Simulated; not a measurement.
# Run report: ScAs, geometry relaxation

ScAs (Fm-3m, 6 atoms in the cell), computed with DFT PBE, scalar-relativistic, plane waves, PAW, no spin polarisation.

The structure derives from a Materials Project entry. It belongs to a series of runs on one base structure; here: 0 of 3 Sc sites taken by Ga, cell and atoms relaxed. Figures and captions count atoms from 1; the log counts them from 0 in places.

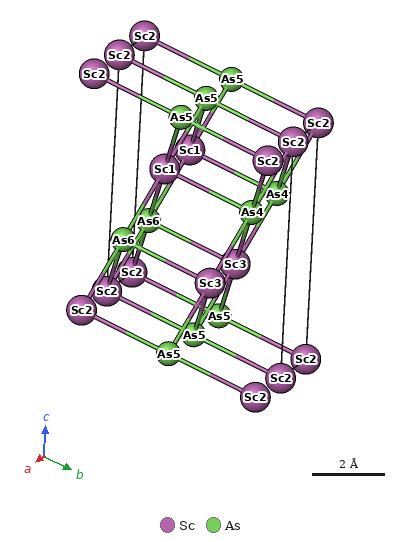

Figure 1. The starting structure (ball-and-stick view of the cell of the calculation, repeated 2 × 1 × 1, seen slightly off an axis; atoms are numbered from 1 in the order of the input).

The input
```yaml
crystal:
  lattice:
    - [0.0, 2.7418869276, -2.7418869276]
    - [-5.4837738551, 0.0, 0.0]
    - [2.7418869276, 2.7418869276, 5.4837738551]
  atoms:
    - { symbol: Sc, position: [0.3333333333, 0.3333333333, 0.6666666667] }
    - { symbol: Sc, position: [0.0, 0.0, 0.0] }
    - { symbol: Sc, position: [0.6666666667, 0.6666666667, 0.3333333333] }
    - { symbol: As, position: [0.3333333333, 0.8333333333, 0.6666666667] }
    - { symbol: As, position: [1.0, 0.5, 1.0] }
    - { symbol: As, position: [0.6666666667, 0.1666666667, 0.3333333333] }
basis:
  ecutwfc: 420
kpoints:
  mp_grid: { grid: [10, 10, 10] }
hamiltonian:
  xc: pbe
scf:
  occupations: { method: gaussian, width: 0.1 }
output:
  forces: true
  stress: true
  eigenvalues: true
relax:
  adjacent_minimum: "off"
  f_tol: 0.015
  max_steps: 60
  cell: { stress_tol: 0.15 }
```

Hardware: 1 thread of Intel Xeon (Granite Rapids), 192 GiB of memory available, shared host.

Launch command:
```bash
dft run input.yaml --threads 1 --pin off --max-ram 2560MiB --backend cpu --events-out ev --progress --plain --runs-dir out
```

The program's output
```
Engine: dft, x86_64-unknown-linux-gnu
Pseudopotentials: kind: paw
Pseudopotential: Sc, paw, valence charge 11, recommended cutoff 420 eV (normal), Sc.paw
Pseudopotential: As, paw, valence charge 15, recommended cutoff 420 eV (normal), As.paw
Functional definition: PBE
  parameter kappa = 0.804
  parameter beta = 0.06672455060314922
  exchange = pbe_x(kappa = kappa, mu = beta*pi^2/3)
  correlation = pbe_c(beta = beta)
Crystal: 6 atoms, lattice volume = 123.680 Å³
Basis set: ecut = 420 eV, 2453 PW (Γ), exchange–correlation on 54×80×90 points (8 copies of the dense FFT grid, shifted against one another)
Bands: 47, of which v1, the nominal top of the filled ones, is band 39 counted from 1 (38 counted from 0)
Symmetry: 24 space group operations
Space group: Fm-3m (ITA 225), of the structure as read, at distance tolerance 5.0e-5 Å
k-points: 171 of 1000
Non-local potential: Sc, projectors of the file, l = 0: 3, l = 1: 2, l = 2: 3, l = 3: 1
Non-local potential: As, projectors of the file, l = 0: 2, l = 1: 2, l = 2: 3, l = 3: 1
PAW form: soft (Blöchl's): semilocal exchange-correlation on the pseudo side does not see the compensation charge
PAW one-centre angular grid: Sc, 590 points (default); XC on 64 Gauss nodes
PAW one-centre angular grid: As, 590 points (default); XC on 64 Gauss nodes
Initial density: superposition of atomic densities (neutral atoms: chi_scale 0, normalization atom), corrected by the library's trained network
Initial wavefunctions: pseudopotential atomic-orbital guess
Functional: x = pbe(κ = 0.804, μ = 0.2195149727645171), c = pbe(β = 0.06672455060314922)
SCF iter   1: F=—  HF=-20984.125967 eV  |F-HF|=—  |Δ(HF+E_count)|=         —  Δρ=6.22e-4  dr2=3.41e-4  ethr=1.77e-3  ⟨swp⟩=5.3  Hψ=27394  notcnv=0
preconditioner: auto → Kerker (q_TF=auto, 2.527 Å⁻¹)  [metal: Δε(μ)=0.022 eV  Ē_g=6.374 eV  σ=0.100 eV  W_gap=0.12  n_scr=34 (ndim 8)  ℏωp=16.4 eV  f_vac=0.000  D(μ)=0.88/eV (n_scr^D=2)]
SCF iter   2: F=—  HF=-20984.125173 eV  |F-HF|=—  |Δ(HF+E_count)|=   7.94e-4  Δρ=3.52e-4  dr2=7.30e-5  ethr=4.37e-7  ⟨swp⟩=2.2  Hψ=16189  notcnv=0
SCF iter   3: F=—  HF=-20984.125260 eV  |F-HF|=—  |Δ(HF+E_count)|=   8.72e-5  Δρ=1.27e-4  dr2=2.04e-5  ethr=9.36e-8  ⟨swp⟩=2.0  Hψ=13772  notcnv=0
SCF iter   4: F=—  HF=-20984.125261 eV  |F-HF|=—  |Δ(HF+E_count)|=   1.48e-6  Δρ=3.75e-5  dr2=1.95e-6  ethr=2.61e-8  ⟨swp⟩=2.0  Hψ=13776  notcnv=0
SCF iter   5: F=—  HF=-20984.125262 eV  |F-HF|=—  |Δ(HF+E_count)|=   3.09e-7  Δρ=1.08e-5  dr2=1.22e-7  ethr=2.50e-9  ⟨swp⟩=2.0  Hψ=13776  notcnv=0
SCF iter   6: F=-20984.125262 eV  HF=-20984.125262 eV  |F-HF|=2.65e-9  |Δ(HF+E_count)|=   9.16e-8  Δρ=2.44e-6  dr2=8.65e-9  ethr=1.28e-10  ⟨swp⟩=7.1  Hψ=26713  notcnv=0
SCF 1 converged in 6 iterations: F = -20984.125262 eV  dr2 = 8.65e-9
  greatest PAW one-centre occupation: 0.999 electrons in one spin orbital (limit 2), on the As atom at site 5 (counted from 0), in its partial waves of l = 2
relax step   1: F+E_penalty+E_count = -20984.12526173 eV  Δ(F+E_penalty+E_count) = +0.000e0 eV  max|allowed force component| = 8.539e-27 eV/Å  Δτ_max = 0.0000 Å  P = -0.022 GPa  Ω = 123.680 Å³  (6 SCF iters, dr2 threshold 1.00e-7 eV, accepted)
Initial density: handed on by an earlier stage of this run
Initial wavefunctions: pseudopotential atomic-orbital guess (no wavefunctions were taken with the density)
iter 1 solved again at ethr=1.67e-8 eV; its pass at ethr=3.10e-3 eV (dr2=1.30e-5 eV) is discarded
SCF iter   1: F=—  HF=-20984.125279 eV  |F-HF|=—  |Δ(HF+E_count)|=         —  Δρ=2.46e-6  dr2=8.66e-9  ethr=1.67e-8  ⟨swp⟩=3.6  Hψ=46762  notcnv=0
preconditioner: auto → Kerker (q_TF=auto, 2.527 Å⁻¹)  [metal: Δε(μ)=0.023 eV  Ē_g=6.371 eV  σ=0.100 eV  W_gap=0.13  n_scr=34 (ndim 8)  ℏωp=16.4 eV  f_vac=0.000  D(μ)=0.88/eV (n_scr^D=2)]
SCF iter   2: F=—  HF=-20984.125262 eV  |F-HF|=—  |Δ(HF+E_count)|=   1.74e-5  Δρ=1.77e-6  dr2=4.61e-9  ethr=1.11e-11  ⟨swp⟩=2.0  Hψ=14732  notcnv=0
SCF iter   3: F=—  HF=-20984.125262 eV  |F-HF|=—  |Δ(HF+E_count)|=   2.19e-9  Δρ=9.05e-7  dr2=1.32e-9  ethr=5.91e-12  ⟨swp⟩=2.2  Hψ=10215  notcnv=0
SCF iter   4: F=-20984.125262 eV  HF=-20984.125262 eV  |F-HF|=1.09e-11  |Δ(HF+E_count)|=  4.62e-10  Δρ=1.56e-7  dr2=2.01e-11  ethr=1.00e-12  ⟨swp⟩=5.4  Hψ=26546  notcnv=0
SCF 2 converged in 4 iterations: F = -20984.125262 eV  dr2 = 2.01e-11
relax step   2: F+E_penalty+E_count = -20984.12526173 eV  Δ(F+E_penalty+E_count) = -1.859e-9 eV  max|allowed force component| = 1.784e-27 eV/Å  Δτ_max = 0.0000 Å  P = -0.022 GPa  Ω = 123.680 Å³  stress off target by 2.68e-2 GPa  SCF on the basis re-selected at this cell (its energy is not comparable with the rows above)  (4 SCF iters)
```

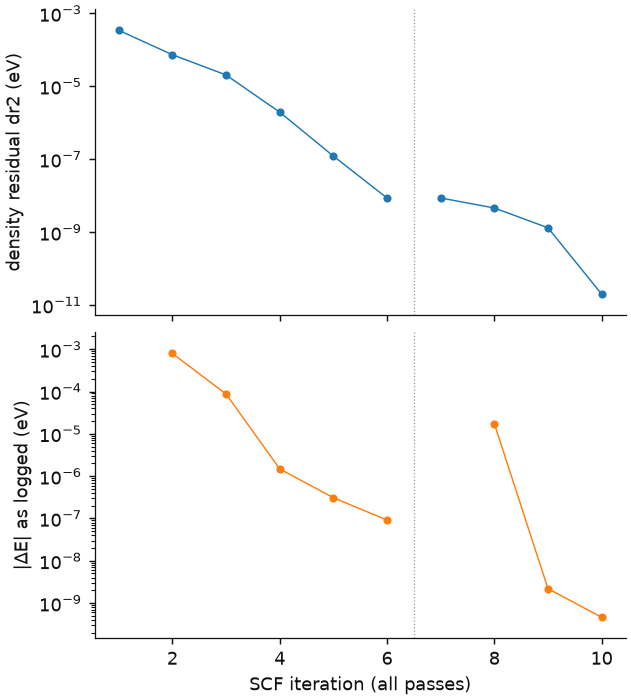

Figure 2. Convergence of the self-consistent field: density residual dr2 and size of the energy change against the SCF iteration. The dotted lines part the SCF passes of the relaxation: geometry steps, rejected trials and re-solves on a re-selected basis. The passes take 6 and 4 iterations.

```
basis re-selected at this cell: Δ(F+E_penalty+E_count) = -1.859e-9 eV, ΔP = +0.000 GPa vs the last step (what re-selecting the basis moved, of the pressure what is left beyond the Pulay correction that the steps carried, after the strain that the cell walked since its last selection, with what the two solves' SCF thresholds leave and, on support functions, any second-order correction that the steps lacked; it is no measure of the basis error at this ecutwfc). This SCF's stress stands 2.68e-2 GPa from its target on what of the cell is left free (relax.cell.stress_tol is 1.50e-1 GPa) and its largest allowed force component is 1.78e-27 eV/Å (relax.f_tol is 1.50e-2 eV/Å): within both
SCF converged after 4 iterations
Free energy (F): -20984.125262 eV
Harris-Foulkes:  -20984.125262 eV  (|F-HF|=1.09e-11)
Internal energy: -20984.120852 eV  (E = F + TS)
E sigma→0 (E₀):  -20984.123057 eV
Entropy (-TS):   -0.004410 eV (-0.735 meV/atom)
Fermi energy:    10.952133 eV
--- Per-component energies (eV) ---
  E_band       = -1095.299939
  E_kinetic    = 1099.016222
  E_local      = -7303.431469  (includes V_loc(G=0)·N_el)
  E_nonlocal   = -1767.802560
  E_hartree    = 3580.243234
  E_xc         = -556.330701
  E_vxc        = -632.970279  (∫ρ·V_xc dr)
  E_paw        = -8371.019912  (= ΣΔE_a)
  E_vpaw       = 349.402040  (= ΣTr[D̂ρ^β])
  E_aug_tail   = 0.000054  (compensation charges beyond the density's cutoff)
  E_ewald      = -7664.795718
  E_smearing   = -0.004410  (= −TS)
  E_closure    = -0.000000  (closes the sum)
  Σ components = -20984.125262   (vs F -20984.125262, Δ=0.00e0)
--- Forces (eV/Å), atoms counted from 1 ---
  atom   1  Sc     0.00000000     0.00000000     0.00000000
  atom   2  Sc     0.00000000     0.00000000     0.00000000
  atom   3  Sc    -0.00000000     0.00000000     0.00000000
  atom   4  As     0.00000000     0.00000000     0.00000000
  atom   5  As     0.00000000     0.00000000     0.00000000
  atom   6  As    -0.00000000    -0.00000000    -0.00000000
  max |Σ_I F_I| component: 3.08e-27 eV/Å
--- Stress (GPa, compression-positive) ---
       -0.013041      -0.000000      -0.000000
       -0.000000      -0.025947      -0.000829
       -0.000000      -0.000829      -0.025947
  P = ⅓ Tr σ = -0.0216 GPa (-0.216 kbar)
--- Band table (eV; the first three rows and the last of 171) ---
  k-point 0: bands = ["-38.6733", "-38.6647", "-38.6647", "-23.6926", "-23.6926", "-23.6916", "-23.6915", "-23.6915", "-23.6912", "-23.6756", "-23.6755", "-23.6752", "-23.6747", "-23.6747", "-23.6739", "-23.6739", "-23.6733", "-23.6733", "-17.3265", "-17.3265", "-17.3225", "-17.3225", "-17.2827", "-17.2827", "-17.2692", "-17.2691", "-17.2691", "-0.6629", "1.0286", "1.0286", "7.3234", "7.3234", "7.8389", "7.8389", "9.2161", "9.2161", "11.8360", "11.8363", "11.8367", "11.9336", "11.9336", "11.9338", "12.3443", "12.3444", "12.6572", "12.6572", "13.3855"]
  k-point 1: bands = ["-38.6731", "-38.6652", "-38.6645", "-23.6932", "-23.6919", "-23.6917", "-23.6917", "-23.6913", "-23.6913", "-23.6756", "-23.6755", "-23.6752", "-23.6751", "-23.6744", "-23.6743", "-23.6736", "-23.6736", "-23.6731", "-17.3307", "-17.3296", "-17.3199", "-17.3147", "-17.2878", "-17.2779", "-17.2715", "-17.2698", "-17.2690", "-0.6279", "0.9740", "1.0180", "7.1095", "7.6287", "7.7253", "8.0962", "9.1373", "9.3587", "11.2617", "11.4017", "11.4391", "11.9548", "12.1365", "12.1718", "12.2963", "12.5751", "12.8412", "13.1192", "13.2082"]
  k-point 2: bands = ["-38.6725", "-38.6659", "-38.6643", "-23.6936", "-23.6919", "-23.6917", "-23.6917", "-23.6912", "-23.6910", "-23.6756", "-23.6755", "-23.6754", "-23.6750", "-23.6746", "-23.6741", "-23.6739", "-23.6732", "-23.6729", "-17.3357", "-17.3315", "-17.3125", "-17.3066", "-17.2924", "-17.2782", "-17.2737", "-17.2717", "-17.2685", "-0.5247", "0.8395", "0.9703", "7.1084", "7.4659", "8.2700", "8.4002", "9.1332", "9.5471", "10.4894", "10.8512", "10.9732", "11.7042", "12.0178", "12.2731", "12.6656", "12.8739", "13.0136", "13.4173", "13.5747"]
  k-point 170: bands = ["-38.6659", "-38.6656", "-38.6642", "-23.6939", "-23.6936", "-23.6932", "-23.6926", "-23.6926", "-23.6902", "-23.6749", "-23.6748", "-23.6747", "-23.6746", "-23.6742", "-23.6741", "-23.6736", "-23.6734", "-23.6724", "-17.3548", "-17.3496", "-17.3226", "-17.3211", "-17.2971", "-17.2890", "-17.2800", "-17.2774", "-17.2743", "0.9848", "0.9981", "1.0476", "6.3105", "6.5323", "7.8785", "7.9521", "8.5645", "8.6015", "8.8084", "9.0487", "9.0718", "13.1073", "13.1241", "13.1493", "13.2449", "13.2903", "13.3808", "13.7019", "13.7408"]
--- Relaxed structure (1 steps of the walk, 1 accepted, 1 SCFs on fresh bases) ---
  F+E_penalty+E_count = -20984.12526173 eV   max|allowed force component| = 1.784e-27 eV/Å   (the final SCF, on the basis selected at the relaxed cell)
  cell:  # Å, volume = 123.6801 Å³
    - [-5.0651887821801804e-23, 2.7418869275833333, -2.7418869276166666]
    - [-5.4837738551, 1.666661140259299e-11, 1.6666611402491686e-11]
    - [2.741886927575, 2.741886927575, 5.483773855125]
  atoms:
    - { symbol: Sc, position: [0.3333333333333333, 0.3333333333333333, 0.6666666666666667] }
    - { symbol: Sc, position: [0.0, 0.0, 0.0] }
    - { symbol: Sc, position: [0.6666666666666666, 0.6666666666666666, 0.33333333333333337] }
    - { symbol: As, position: [0.3333333333333333, 0.8333333333333333, 0.6666666666666667] }
    - { symbol: As, position: [1.0, 0.5, 1.0] }
    - { symbol: As, position: [0.6666666666666666, 0.16666666666666663, 0.3333333333333333] }
```

Trajectory as extended XYZ (Å, eV, eV/Å), 2 frames, from step=1 to step=2
```
6
Lattice="0.0000 2.7419 -2.7419 -5.4838 0.0000 0.0000 2.7419 2.7419 5.4838" Properties=species:S:1:pos:R:3:forces:R:3 step=1 energy=-20984.12526 pressure_GPa=-0.02
Sc    0.0000    2.7419    2.7419    0.0000   0.0000   0.0000
Sc    0.0000    0.0000    0.0000    0.0000   0.0000   0.0000
Sc   -2.7419    2.7419    0.0000    0.0000   0.0000   0.0000
As   -2.7419    2.7419    2.7419    0.0000   0.0000   0.0000
As    0.0000    5.4838    2.7419    0.0000   0.0000   0.0000
As    0.0000    2.7419    0.0000    0.0000   0.0000   0.0000
6
Lattice="0.0000 2.7419 -2.7419 -5.4838 0.0000 0.0000 2.7419 2.7419 5.4838" Properties=species:S:1:pos:R:3:forces:R:3 step=2 energy=-20984.12526 pressure_GPa=-0.02
Sc    0.0000    2.7419    2.7419    0.0000   0.0000   0.0000
Sc    0.0000    0.0000    0.0000    0.0000   0.0000   0.0000
Sc   -2.7419    2.7419    0.0000    0.0000   0.0000   0.0000
As   -2.7419    2.7419    2.7419    0.0000   0.0000   0.0000
As    0.0000    5.4838    2.7419    0.0000   0.0000   0.0000
As    0.0000    2.7419    0.0000    0.0000   0.0000   0.0000
```

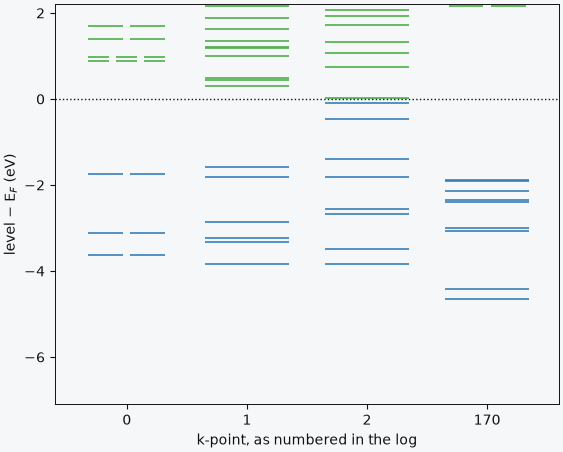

Figure 3. Kohn–Sham levels near the Fermi level (dotted) at the few k-points that the log prints; levels within 0.02 eV of each other stand side by side. The system is metallic on the full mesh.

Key numbers

- outcome: converged
- space group (tolerance 0.01 Å): Fm-3m (225)
- electrons treated: 78
- free energy: −20984.1253 eV
- Fermi energy: 10.952 eV
- gap on the k-point mesh: none (metallic)
- pressure: −0.02 GPa
- final volume: 123.68 Å³
- largest force (length of the vector) at the end: under 0.001 eV/Å
- final cell: a = 3.878 Å, b = 5.484 Å, c = 6.716 Å, α = 114.09°, β = 106.78°, γ = 90.00°
- wall time: 55 s
- peak memory: 0.96 GiB
